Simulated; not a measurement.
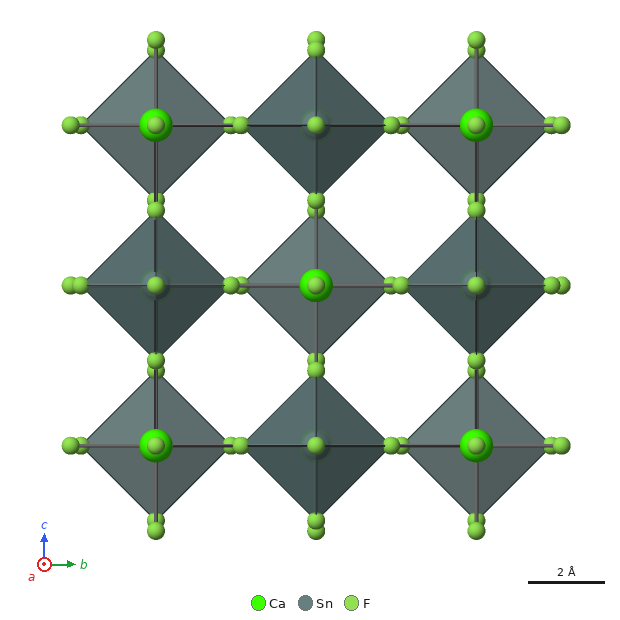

The image is a polyhedral drawing of a crystal, viewed along the a axis. The lines enclose the conventional unit cell; boundary atoms appear with their images. Some atoms of the next cells are drawn as well.

The cell measures a = 8.44 Å, b = 8.44 Å, c = 8.44 Å, α = 90.00°, β = 90.00°, γ = 90.00°.

The composition is CaSnF₆.

**What are the crystal system and the lattice centring?**

Face-centred cubic.

**To which atoms is each Sn bonded?**

Each Sn has six F in an octahedral arrangement at about 2.0 Å.

**What kind of network do the bonds form?**

With all bonds counted the structure is a three-dimensional framework. Leaving out the bonds to Ca, what remains is separate SnF6 groups.

The cell started as a structure listed in the Materials Project. Earlier steps of the study, as a rule a relaxation of our own, may have changed the cell and positions, so they can lie some per cent off the listed ones. The program was used for an electronic-structure calculation on it.

Timing: the PBE single point behind this (8 atoms in its input) took 2.8 s of wall time on one thread of virtual AMD Turin (Zen 5), with a peak memory of 0.44 GiB. The host was shared with other jobs. The program was a development build.
